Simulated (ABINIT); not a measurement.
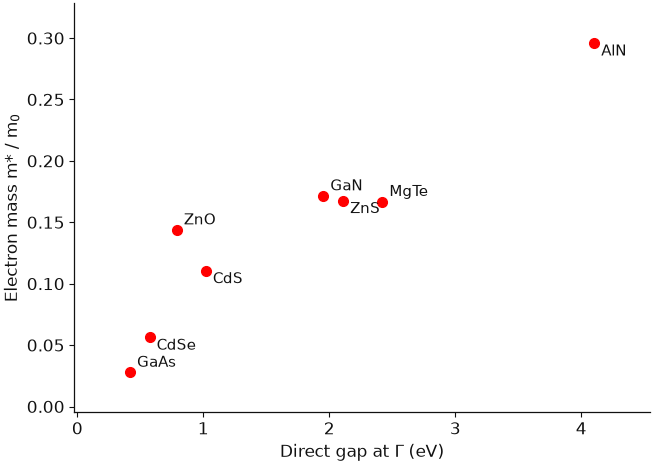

Electron mass at the conduction-band bottom at Γ (harmonic mean of the principal masses, from density-functional perturbation theory in ABINIT) against the direct gap on the same cell, functional and potentials, for wurtzite compounds. No spin polarisation, no spin-orbit coupling; potentials: PseudoDojo NC SR LDA v0.4.1 standard, PseudoDojo NC SR PBE v0.4.1 standard and PseudoDojo NC SR PBEsol v0.4.1 standard.

How does the electron mass follow the gap?

The two-band k·p rule m0/m* = 1 + Ep/Eg turns each pair into an energy Ep: GaAs 14.7, CdSe 9.6, ZnO 4.7, CdS 8.2, GaN 9.4, ZnS 10.5, MgTe 12.1 and AlN 9.8 eV, with a median of 9.7 eV. Ep varies from compound to compound, so the gap fixes the mass only roughly.

```
compound  functional  a (Å)  gap at Γ (eV)   m*/m0
    GaAs      PBEsol  3.991          0.419  0.0278
    CdSe      PBEsol  4.300          0.575   0.056
     ZnO         LDA  3.249          0.790   0.144
     CdS         LDA  4.077          1.021   0.111
     GaN         PBE  3.189          1.954   0.172
     ZnS      PBEsol  3.811          2.110   0.168
    MgTe      PBEsol  4.520          2.422   0.167
     AlN      PBEsol  3.113          4.104   0.296
```

This Ep is only what the two-band rule gives at this level of theory; tabulated Kane energies are larger. An understated gap makes such a mass too light. Spin-orbit coupling is left out, which matters for Te, Se and As. ZnO and GaN: the cell was built from a pattern and not relaxed, so its bond lengths can be off. The usual form of GaAs is zincblende. The usual form of ZnS is zincblende, though both occur.

Timing: 16 timed runs behind this (inputs of 4 atoms) needed 20 s to 21 min of wall time each (median 2.8 min), on one thread of various AMD EPYC, Arm Neoverse and Intel Xeon processors. Among them: LDA single point (2 runs), 53 s to 2.4 min each; PBEsol single point (5 runs), 39 s to 5.8 min each; PBE single point, 2.4 min. Launch command: `abinit run.abi > log 2>&1`. Each time covers all that its run computed. The hosts were shared with other jobs.
